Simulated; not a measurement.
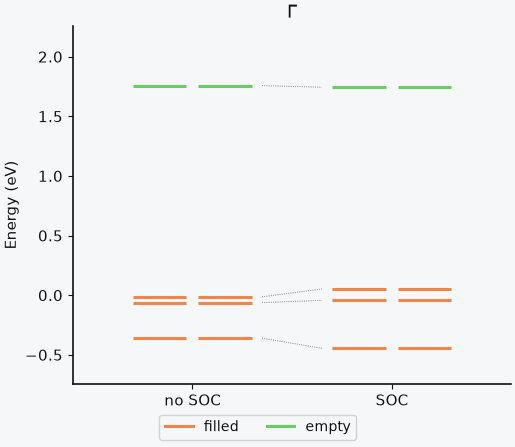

Levels at Γ, each bar one state with spin counted. Zero is the valence top without spin-orbit coupling, and the two sets are aligned on the mean of the six top valence states at Γ.

System: Br, space group Cmce, 4 atoms in the primitive cell; a = 4.09 Å, b = 4.09 Å, c = 8.70 Å, α = 90.00°, β = 90.00°, γ = 69.26°. Run without spin-orbit coupling: LDA, built-in PAW, 5×5×3 k mesh, 420 eV cutoff, fixed occupations. Run with it: LDA, built-in PAW, 5×5×3 k mesh, 420 eV cutoff, Fermi-Dirac smearing of 0.05 eV. Neither carries moments.

> What happens to the direct gaps?

The vertical gap goes from 1.77 to 1.69 eV at Γ.

The PAW data sets were made with another functional. LDA, GGA and most meta-GGA functionals understate gaps. without SOC: some modes are imaginary.

Wall time of the runs: LDA phonon run, 36 s; LDA band structure with spin-orbit coupling (4 atoms), 46 s. They ran on 2 threads of Intel Xeon 6975P-C (Granite Rapids). Each time covers all that its run computed. The hosts were shared with other jobs. The program was a development build.
